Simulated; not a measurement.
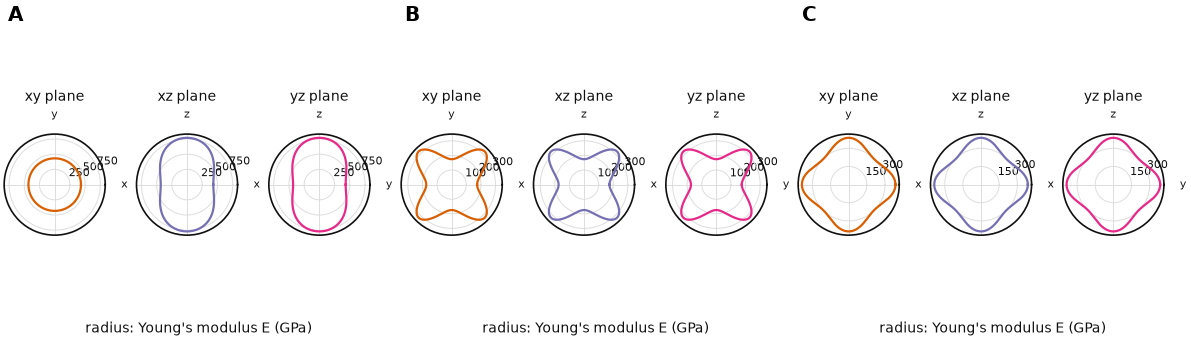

Each panel shows the Young's modulus as a function of direction in the xy, xz and yz planes for one of these solids: AlN, F-43m (No. 216), 10.1 Å³/atom, ions relaxed; Mo, Im-3m (No. 229), 15.6 Å³/atom, ions relaxed; TaN, P6_3/mmc (No. 194), 10.7 Å³/atom, ions relaxed.

Computed with an electronic-structure code: elastic stress-strain coefficients at zero temperature from small strains of the given cell, Voigt order xx yy zz yz xz xy, Cartesian axes of the cell vectors; plane waves with PAW datasets, Γ-centred k mesh. Level: PBE, no spin polarisation.

**Match the panels to the solids.**

A is TaN (E along x, y, z: 432, 432, 769 GPa); B is AlN (E along x, y, z: 174, 174, 174 GPa); C is Mo (E along x, y, z: 387, 387, 387 GPa).

For Mo, limits of the calculation: metal sensitive to the k mesh.

For TaN, limits of the calculation: metal sensitive to the k mesh.

Time and hardware: 3 timed runs behind this (PBE elastic-constant) needed 17 s to 8.6 min of wall time each, on one thread of various AMD EPYC and Intel Xeon processors. The hosts were shared with other jobs. The program was a development build.
